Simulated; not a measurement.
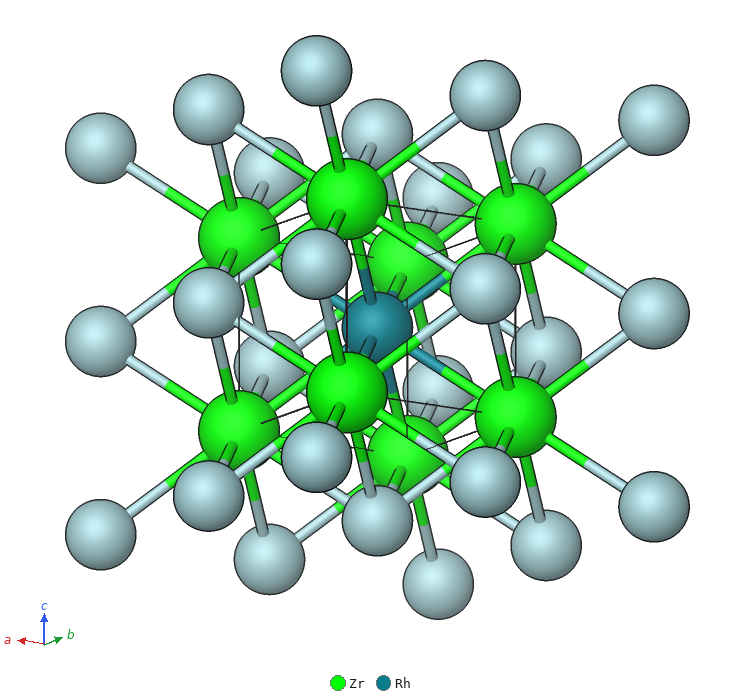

Structure drawing (ball-and-stick), viewed from a general direction. One unit cell is framed, with atoms on its boundary repeated. The first bonded neighbours in the surrounding cells are also shown, in fainter colours.

In words:

The material is ZrRh. Strictly the space group is P4/mmm (No. 123, within 0.01 Å). It is a distorted form of a primitive cubic structure, space group Pm-3m (No. 221) within 0.25 Å: caesium chloride (CsCl, B2) type. With Z = 1, the cell contains 1 Zr, 1 Rh. Zr is coordinated by eight Rh in a cubic arrangement. Rh is coordinated by eight Zr in a cubic arrangement. Some metal-metal contacts may not be counted. The bonds build a three-dimensional framework.

It derives from a structure listed in the Materials Project. The cell was then strained or its atoms displaced on purpose. An electronic-structure calculation with the program was run on it.

At this level of theory the cell isn't at rest (stretched, at -8 GPa), so its distances can differ from those at equilibrium, the more so the softer the solid.

Cost: the LDA single point behind this (2 atoms in its input) needed 9.2 s on one thread (processor not recorded). Launch command: `dft run input.yaml --threads 1 --pin off --max-ram 1228MiB --backend cpu --events-out ev --progress --plain --runs-dir out`. The program was a development build.
